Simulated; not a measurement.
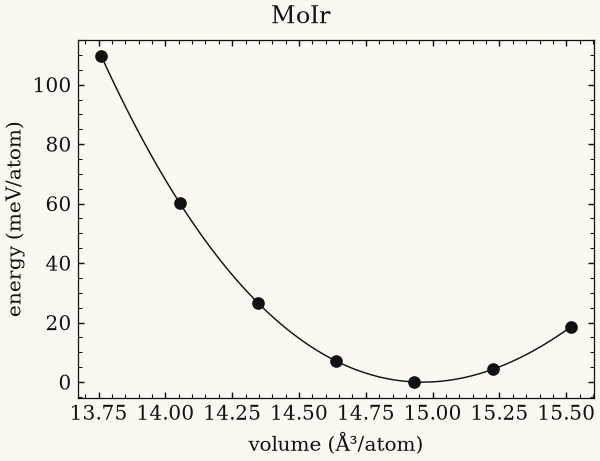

The plot gives the computed energy against volume for MoIr, space group Pmma (No. 51).

The given structure:
```
CELL_PARAMETERS angstrom
4.42900 0.00000 0.00000
0.00000 2.75200 0.00000
0.00000 0.00000 4.80400
ATOMIC_POSITIONS crystal
Ir 0.75000 0.50000 0.33300
Ir 0.25000 0.50000 0.66700
Mo 0.75000 0.00000 0.83300
Mo 0.25000 0.00000 0.16700
```

Computed with an electronic-structure code: plane-wave DFT, no spin polarisation; energies at scaled volumes of the given cell, shape and fractions fixed, counted from the fit's minimum, third-order Birch-Murnaghan fit. Level: PBE.

- k mesh: 6×10×6
- occupations: Fermi–Dirac
- smearing width: 0.05 eV
- potentials: built-in PAW
- wave cutoff: 420 eV
- density cutoff: 1680 eV

From this curve and the settings, what does the calculation give for the pressure at the same points?

The pressure falls from 31.58 GPa at volume 13.76 Å³/atom to −10.37 GPa at 15.52 Å³/atom, and changes sign near 14.96 Å³/atom.

```tsv
volume (Å³/atom)	pressure (GPa)
13.76	31.58
14.05	22.53
14.35	14.42
14.64	7.15
14.93	0.65
15.22	-5.17
15.52	-10.37
```

Note: the atomic fractions, and in a volume scan the shape, are frozen while scaling, which makes layered, chain and framework solids too stiff.

Cost: the PBE equation of state behind this (4 atoms in its input) took 36 s of wall time on 2 threads of Arm Neoverse V1. The host was shared, so the time is rough. The program was a development build.
